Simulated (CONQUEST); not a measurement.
# Energy of TiPd along an even scaling of the cell

System: TiPd (2 atoms in the cell).
Method: Kohn-Sham DFT of a periodic cell, PBE, PseudoDojo NC PBE, no spin polarisation (CONQUEST 1.3).

The 7 runs differ only in the geometry, by an even scaling of the cell at fixed fractional positions. The structure derives from an entry of the Crystallography Open Database.

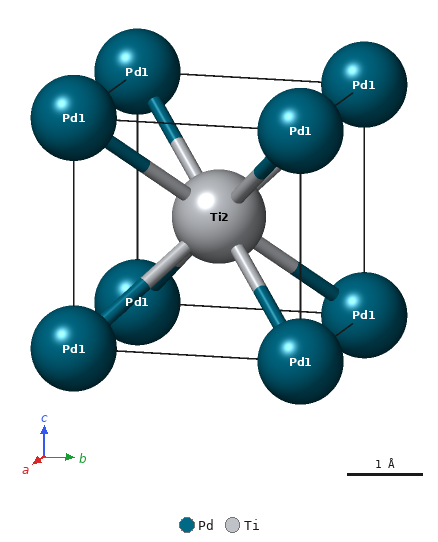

Figure 1. The structure of run 4 (ball-and-stick view of the cell of the calculation, seen slightly off an axis; atoms are numbered from 1 in the order of the input).

### Input of run 4
```
IO.Title TiPd
IO.Coordinates coords.dat
IO.FractionalAtomicCoords T
IO.Iprint 2
IO.Iprint_init 1
General.NumberOfSpecies 2
General.PseudopotentialType hamann
AtomMove.TypeOfRun static
AtomMove.FullStress T
Grid.PointsAlongX 36
Grid.PointsAlongY 36
Grid.PointsAlongZ 36
DM.SolutionMethod diagon
Diag.MPMesh T
Diag.GammaCentred T
Diag.MPMeshX 7
Diag.MPMeshY 7
Diag.MPMeshZ 7
Diag.kT 0.00183747
minE.SCTolerance 1e-6
SC.MaxIters 100
IO.AtomChargeOutput T
%block ChemicalSpeciesLabel
1 106.420 Pd
2 47.880 Ti
%endblock
```

Command:
```bash
Conquest
```

Lattice vectors (Å) and fractional positions of run 4:
```
   3.180000    0.000000    0.000000
   0.000000    3.180000    0.000000
   0.000000    0.000000    3.180000
Pd  0.000000  0.000000  0.000000
Ti  0.500000  0.500000  0.500000
```

Run 6 has the same physical settings and fractional positions; its lattice vectors (Å) are:
```
   3.221847    0.000000    0.000000
   0.000000    3.221847    0.000000
   0.000000    0.000000    3.221847
```

### Results, with one run withheld

| run | volume per atom (Å³) | free energy per atom, from the lowest run given (meV) | pressure (GPa) |
| --- | --- | --- | --- |
| 1 | 15.114 | 32.83 | 10.95 |
| 2 | 15.436 | 14.63 | 7.40 |
| 3 | 15.757 | 3.60 | 3.35 |
| 4 | 16.079 | 0.00 | 0.48 |
| 5 | 16.400 | 1.98 | −2.57 |
| 6 | 16.722 | ? | ? |
| 7 | 17.043 | 22.67 | −7.38 |

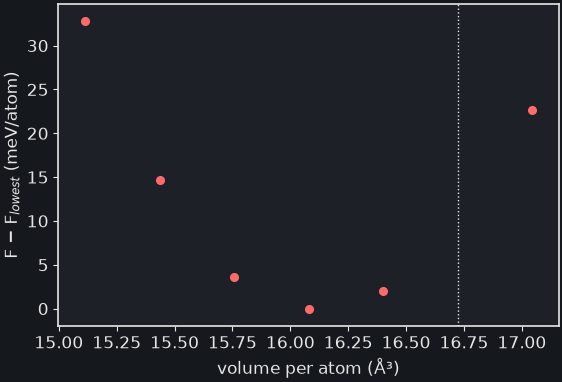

Figure 2. Free energy per atom of the runs given; the dotted line marks run 6.

Estimate the energy of run 6 from the others.

A cubic polynomial in V^(−2/3) (the Birch–Murnaghan form), fitted to the 6 runs given, misses them by at most 0.19 meV per atom. With x = V^(−2/3) − 0.15781 Å⁻², it reads F = 0.62619 + 1534.2 x + 7.0013e+05 x² + 8945.7 x³ (meV per atom). At run 6 it gives 9.85 meV per atom, and the run itself gives 10.08. The slope of the fit gives a pressure −dF/dV of −5.18 GPa there, and the run prints −5.13 GPa. The two needn't agree exactly: the fit is approximate, and the printed stress carries an error of its own. The fit has its minimum at 16.119 Å³ per atom, where V d²F/dV² gives 152 GPa: the bulk modulus at this level, since symmetry fixes the shape and the positions.

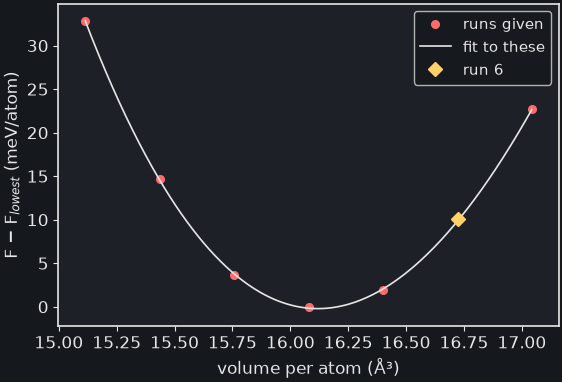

Figure 3. The fit and the withheld run.

### Some lines of the output (run 6)
```
[...]
          DFT Total Energy                 :      -194.876699009027504 Ha
          Free Energy (E-TS)               :      -194.879854822316730 Ha
          DFT Total Energy                 :      -194.877508630395596 Ha
          Free Energy (E-TS)               :      -194.879660525206958 Ha
          DFT Total Energy                 :      -194.878757593897319 Ha
          Free Energy (E-TS)               :      -194.879655719263639 Ha
          DFT Total Energy                 :      -194.878789227807175 Ha
          Free Energy (E-TS)               :      -194.879655719908385 Ha
          DFT Total Energy                 :      -194.878789991482734 Ha
          Free Energy (E-TS)               :      -194.879655220564644 Ha
          DFT Total Energy                 :      -194.878789546533710 Ha
      | Free Energy as E-TS      =      -194.879655220564644 Ha
      |* DFT total energy        =      -194.878789546533710 Ha
    force: Average pressure:     -5.12862650 GPa
```

Notes: With a small basis of atomic orbitals these values can differ much from converged plane-wave results.

Cost: 7 timed runs behind this (PBE equation of state) needed 2 to 2.2 min of wall time each (median 2.1 min), on one thread of Intel Xeon Platinum 8259CL (Skylake/Cascade Lake). The hosts were shared with other jobs.
